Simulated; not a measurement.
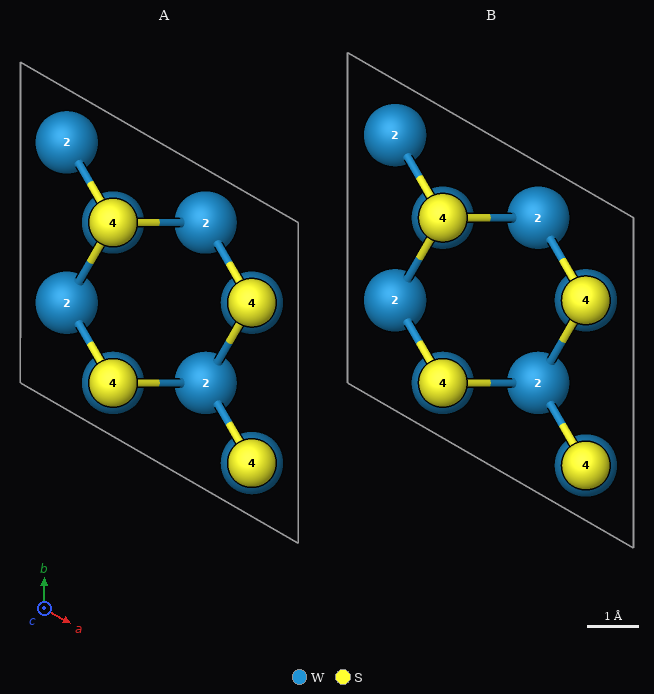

Two geometries of solid WS2: one is the relaxed structure, the other was perturbed away from it. The picture is a ball-and-stick view of the 2 × 2 repeat of the cell, outlined in the plane, without the vacuum, seen along the c axis.

The calculation used DFT PBEsol, scalar-relativistic, plane waves, PAW. Set-up: plane-wave cutoff 420 eV; k-point mesh 12 × 12 × 1; occupations gaussian; smearing width 0.02 eV; no spin polarisation.

Which is the distorted one, and what does the distortion cost?

Structure B is the perturbed one. Biaxial strain in the a–b plane, +3.0 %, is applied. The c axis and the atoms are relaxed. Energy change: +28.1 meV per atom. The pressure goes from 0.0 to −3.5 GPa. The principal stresses (compression positive) are 0.0 GPa along the normal (+c) and −5.3 GPa across it. In the plane the drawn cell goes a 6.292 → 6.481 Å (+3.0 %), b 6.292 → 6.481 Å (+3.0 %). The largest moves relative to the cell and the layer's centre, 0.11 Å, are those of S atoms. By element the largest moves are S 0.11 Å, W 0.07 Å. Near-neighbour distances before and after: S–W 2.399 → 2.419 Å. The space group stays P-6m2 (No. 187).

Limits of the set-up: without a dispersion correction the spacing of layers or molecules that only dispersion holds together is unreliable.

Wall-clock times with 9 atoms in the input, where recorded: PBEsol single point, 9.2 s; PBEsol cell relaxation, 49 s. They ran on 2 threads of Arm Neoverse V2. Launch command: `dft run input.yaml --threads 2 --pin off --max-ram 5120MiB --backend cpu --events-out ev --progress --plain --runs-dir out`. Each time covers all that its run computed. The hosts were shared with other jobs. The program was a development build.
